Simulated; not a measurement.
# Sr₂HN: an internal coordinate against the cell

How does the energy of Sr₂HN (R-3m, No. 166; 4 atoms in the cell) change over two coordinates at once? A grid of runs gives the map.

Method: DFT PBE, scalar-relativistic, plane waves, PAW.

16 further runs of the same task are left out: 16 set aside as unsound or not needed.

## Step 1: The system as given

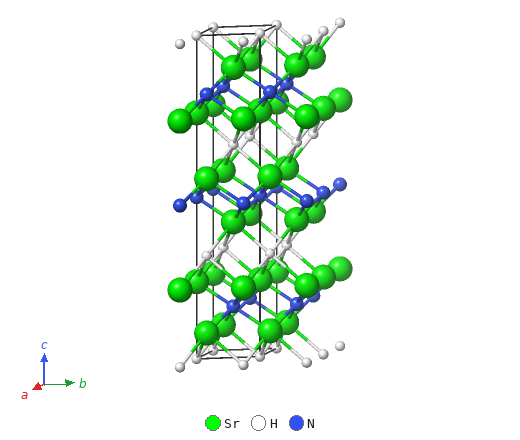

Start, viewed slightly off an axis; strontium green, hydrogen white, nitrogen blue. 2×2×1 cells are drawn. Atoms on the faces are drawn again on the opposite ones. The cell drawn here is the conventional one.

Coordinates:

```xyz
4
Lattice="1.9067 1.1009 6.3023 -1.9067 1.1009 6.3023 0.0000 -2.2017 6.3023" Properties=species:S:1:pos:R:3 pbc="T T T"
Sr    0.0000    0.0000   14.3929
Sr    0.0000    0.0000    4.5139
H     0.0000    0.0000    0.0000
N     0.0000    0.0000    9.4534
```

Source of the structure: the Materials Project (structure only).

## Step 2: A first look at the start

Contents of input.yaml:

```yaml
crystal:
  lattice:
    - [1.9067488437, 1.1008619582, 6.302261]
    - [-1.9067488437, 1.1008619582, 6.302261]
    - [0.0, -2.2017239163, 6.302261]
  atoms:
    - { symbol: Sr, position: [0.76125588, 0.76125588, 0.76125588] }
    - { symbol: Sr, position: [0.23874412, 0.23874412, 0.23874412] }
    - { symbol: H, position: [0.0, 0.0, 0.0] }
    - { symbol: "N", position: [0.5, 0.5, 0.5] }
basis:
  ecutwfc: 520.0
kpoints:
  mp_grid: { grid: [6, 6, 6] }
hamiltonian:
  xc: pbe
scf:
  occupations: { method: gaussian, width: 0.1 }
output:
  forces: true
  stress: true
  eigenvalues: true
```

Launch:

```
$ dft run input.yaml --threads 1 --pin off --max-ram 2048MiB --backend cpu --events-out ev --progress --plain --runs-dir out
```

Output, shortened:

```text
Warning: RAYON_NUM_THREADS=1 ignored (pool sized by the plan → 1); use --threads N
[...]
Pseudopotentials: kind: paw
Pseudopotential: Sr, paw, valence charge 10, recommended cutoff 420 eV (normal), Sr.paw
Pseudopotential: H, paw, valence charge 1, recommended cutoff 420 eV (normal), H.paw
Pseudopotential: N, paw, valence charge 5, recommended cutoff 420 eV (normal), N.paw
Functional definition: PBE
[...]
Crystal: 4 atoms, lattice volume = 79.373 Å³
Basis set: ecut = 520 eV, 2123 PW (Γ), FFT grids on a1−a3, a2−a3, a3, exchange–correlation on 60×60×100 points (8 copies of the dense FFT grid, shifted against one another)
Bands: 17, of which v1, the nominal top of the filled ones, is band 13 counted from 1 (12 counted from 0)
[...]
Free energy (F): -7490.763573 eV
[...]
E sigma→0 (E₀):  -7490.763573 eV
Fermi energy:    7.832353 eV
[...]
--- Forces (eV/Å), atoms counted from 1 ---
  atom   1  Sr     0.00000000    -0.00000000    -0.01797918
  atom   2  Sr     0.00000000     0.00000000     0.01797918
  atom   3  H     -0.00000000     0.00000000     0.00000000
  atom   4  N      0.00000000     0.00000000     0.00000000
[...]
--- Stress (GPa, compression-positive) ---
        0.324915       0.000000       0.000000
        0.000000       0.324915       0.000000
        0.000000       0.000000       0.546413
  P = ⅓ Tr σ = 0.3987 GPa (3.987 kbar)
--- Band table (eV; the first three rows and the last of 32) ---
  k-point 0: bands = ["-26.8506", "-26.7501", "-9.5337", "-8.6857", "-8.6857", "-8.6298", "-8.5905", "-8.5905", "-3.5538", "3.3983", "5.4218", "6.7206", "6.7206", "11.3067", "11.5566", "11.6285", "11.6285"]
[...]
```

Wall time 3.2 s (1 thread of Intel Xeon Platinum 8259CL at 2.50GHz (Skylake/Cascade Lake), shared host); peak memory 0.39 GiB.

Read-out: pressure 0.4 GPa, largest force 0.02 eV/Å, gap on this mesh 1.82 eV. The gap decides the next run's mesh: 9×9×9 points and a smearing of 0.02 eV.

(Continued in part 2 of 4.)
